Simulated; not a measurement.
The structure in question:

```yaml
crystal:
  lattice:
    - [3.56288, 0.00000, 0.00000]
    - [-1.78144, 3.08555, 0.00000]
    - [0.00000, 0.00000, 31.62143]
  atoms:
    - { symbol: Te, position: [0.00915, 0.00460, 0.44928] }
    - { symbol: Te, position: [0.26015, 0.62985, 0.20472] }
    - { symbol: Te, position: [0.34248, 0.67127, 0.68212] }
    - { symbol: Te, position: [0.34248, 0.67127, 0.32963] }
    - { symbol: Te, position: [0.34248, 0.67127, 0.79528] }
    - { symbol: Te, position: [0.00915, 0.00460, 0.56247] }
    - { symbol: Mo, position: [0.00915, 0.00460, 0.27301] }
    - { symbol: Mo, position: [0.00915, 0.00460, 0.73874] }
    - { symbol: Mo, position: [0.34248, 0.67127, 0.50587] }
```

**Give a crystallographic description of this input.**

The solid is Te2Mo. Cell content 6 Te, 3 Mo; Z = 3. Te is coordinated by three Mo in a trigonal pyramidal arrangement at 2.73 to 3.16 Å. Mo is linked to six Te in a distorted trigonal prismatic arrangement at 2.73 to 3.16 Å. The contacts within bonding distance build Te2Mo layers parallel to (001).

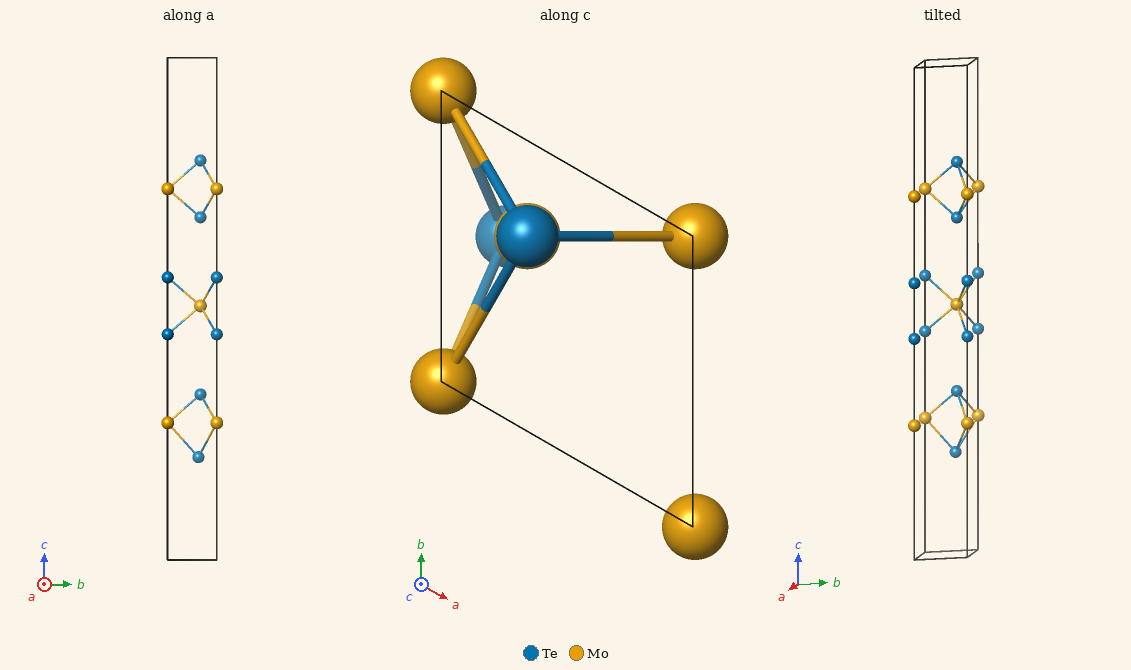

Structure drawing (ball-and-stick), viewed along the a axis, along the c axis and slightly off an axis. The simulation cell is drawn as a box.

The structure was taken from a structure listed in the Materials Project. The cell was then strained or its atoms displaced on purpose. It was set up as input for a calculation with the program.

The r2SCAN single point behind this (9 atoms in its input) was stopped at its time limit after 2.1 min of wall time on 2 threads of Arm Neoverse V2, with a peak memory of 2.3 GiB. Launch command: `dft run input.yaml --threads 2 --pin off --max-ram 5120MiB --backend cpu --events-out ev --progress --plain --runs-dir out`. The host was shared, so the time is rough. The program was a development build.
